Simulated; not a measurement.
```xyz
4
Lattice="3.5779 0.0000 0.0000 0.0000 3.5779 0.0000 0.0000 0.0000 3.5779" Properties=species:S:1:pos:R:3 pbc="T T T"
Ni    1.7890    0.0000    1.7890
Ni    0.0000    1.7890    1.7890
Ni    1.7890    1.7890    0.0000
Ge    0.0000    0.0000    0.0000
```

Space group Pm-3m; a structure from a database of computed crystals, not necessarily the ambient phase; started from the database_221 prototype, which need not be the ambient phase; computed without spin polarisation.

Method: DFT PBE, scalar-relativistic, plane waves, PAW.

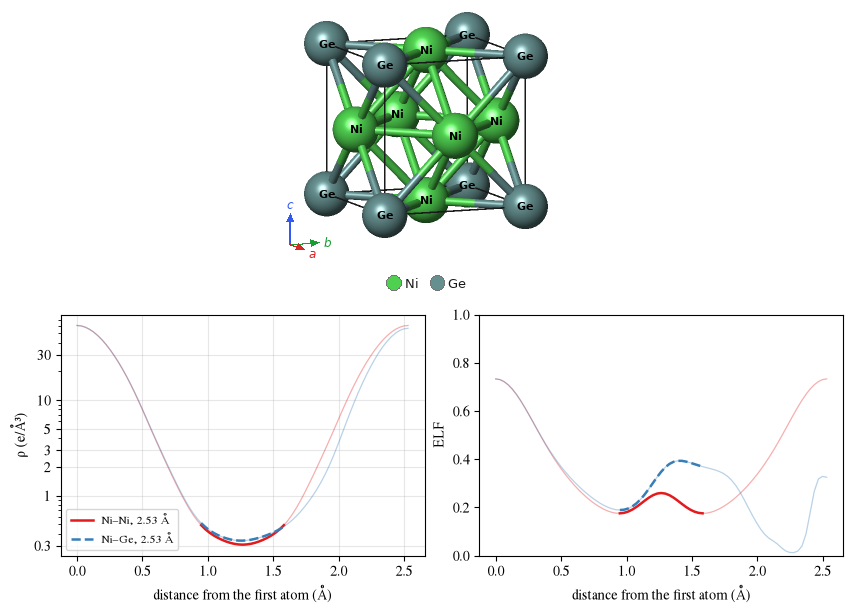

Ni$_{3}$Ge. Valence electron density and electron localisation function along straight lines between neighbouring atoms. Thin, pale parts lie inside the atomic spheres. The structure is drawn too.

In a PAW calculation such maps are meaningful between the atoms, not at the nuclei.

### Compare the contacts.

Ni–Ni (2.53 Å): ρ at the midpoint is about 0.31 e/Å³; the ELF is about 0.25 at the midpoint: no shared electron pair shows on this line.
Ni–Ge (2.53 Å): the density is about 0.34 e/Å³ at the midpoint; the ELF is about 0.35 at the midpoint.

The PBE cell relaxation behind this (4 atoms in its input) needed 1.9 min of wall time on one thread (processor not recorded). Launch command: `dft run input.yaml --threads 1 --pin off --max-ram 2560MiB --backend cpu --events-out ev --progress --plain --runs-dir out`. The program was a development build.
